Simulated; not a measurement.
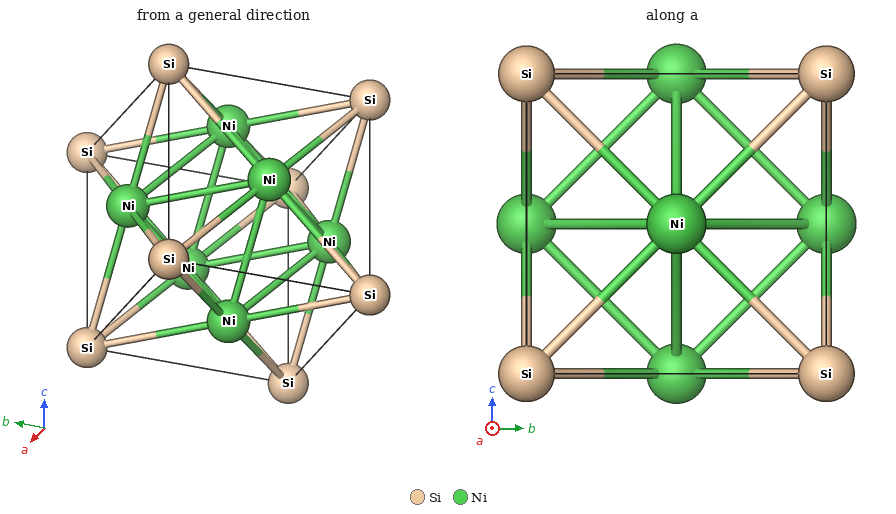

Shown here is a ball-and-stick view of the crystal, taken from a general direction and along the a axis. Thin lines show the conventional unit cell, with boundary atoms drawn in all their periodic places.

Lattice: a = 3.551 Å, b = 3.551 Å, c = 3.551 Å, α = 90.00°, β = 90.00°, γ = 90.00°.

### Determine the stoichiometry.

SiNi3. The cell holds 1 Si, 3 Ni, counting shared atoms by their share.

### What is the Hermann-Mauguin symbol of the space group?

Pm-3m (No. 221), with Si on 1a and Ni on 3c.

### What structure family is shown?

Cu₃Au (L1₂) type.

### What extended units do the bonds make?

The bonds build a three-dimensional framework.

The model was built from a structure as deposited in the Crystallography Open Database. Earlier steps of the study may have refined or changed the cell and positions. A calculation with the program used it as input.

At this level of theory the cell isn't at rest (stretched, at -7 GPa), so its distances can differ from those at equilibrium, the more so the softer the solid.

Cost: the PBE single point behind this (4 atoms in its input) took 58 s (wall time) on 4 threads of AMD EPYC 7R43 (Zen 3), with a peak memory of 0.93 GiB. The command was `dft run input.yaml --threads 4 --pin off --max-ram 9216MiB --backend cpu --events-out ev --progress --plain --runs-dir out`. The host was shared, and the program was a development build.
